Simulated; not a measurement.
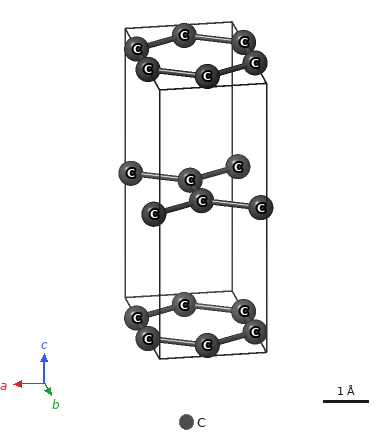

This ball-and-stick model is shown from a general direction. Atoms at the boundary of the conventional unit cell (the box) are drawn once for each face, edge or corner they touch.

The lattice constants are a = 2.442 Å, b = 4.226 Å, c = 6.399 Å, α = 90.00°, β = 90.00°, γ = 90.00°.

Contacts drawn as bonds: C–C up to 1.76 Å (cut-off distances).

Q: How many atoms belong to the cell?

A: 8 (carbon), counting shared atoms by their share.

Q: Which of the Bravais lattices applies?

A: Face-centred orthorhombic.

Q: Give the space group.

A: Fmmm (No. 69), with C on 8h.

Q: Which atoms are bonded to C?

A: Each C has three C in a trigonal planar arrangement at about 1.4 Å.

Q: How far does the bonding extend?

A: The contacts within bonding distance build C layers parallel to (001).

The structure comes from a structure listed in the Materials Project. It was relaxed with DFT LDA, scalar-relativistic, plane waves, PAW under a constraint or pressure on the cell, so some stress remains.

The LDA cell relaxation behind this (4 atoms in its input) took 1.7 min of wall time on one thread of Arm Neoverse V1, with a peak memory of 0.48 GiB. The command was `dft run input.yaml --threads 1 --pin off --max-ram 3072MiB --backend cpu --events-out ev --progress --plain --runs-dir out`. The host was shared, and the program was a development build.
